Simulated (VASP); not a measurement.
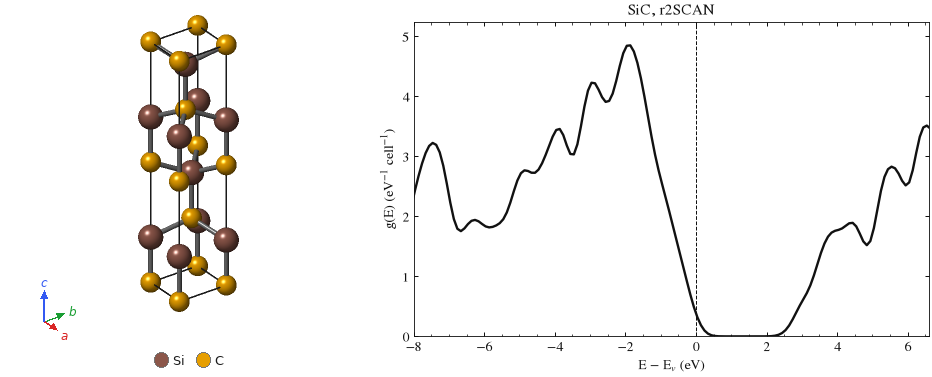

Density of states, beside the structure. Energies are counted from the top of the valence band. The DOS curve is built from the levels of the k mesh with Gaussians 0.55 eV wide, which also blur the band edges; ripples of that width can come from the mesh.

System: SiC, space group P6_3mc, 8 atoms in the cell; a = 3.079 Å, c = 10.080 Å (hexagonal axes).

Method: r2SCAN, VASP PAW PBE potentials, release 64 (Si, C), no spin polarisation, no spin-orbit coupling, 12×12×3 k mesh, 520 eV cutoff, Gaussian smearing of 0.03 eV (VASP 6.6.1).

Question: Metal or insulator, going by the density of states?

Answer: There is a gap; over the k points computed it is 2.61 eV (indirect; the smallest direct gap on the k mesh is 3.79 eV).

The PAW data sets were made with another functional. LDA, GGA and most meta-GGA functionals understate gaps. The cell was relaxed beforehand with PBEsol.

The r2SCAN band structure behind this (8 atoms in its input) took 3.5 min of wall time on 2 MPI ranks of Intel Xeon 6975P-C (Granite Rapids). The command was `mpirun -np 2 vasp_std > vasp.out`. The host was shared, so the time is rough.
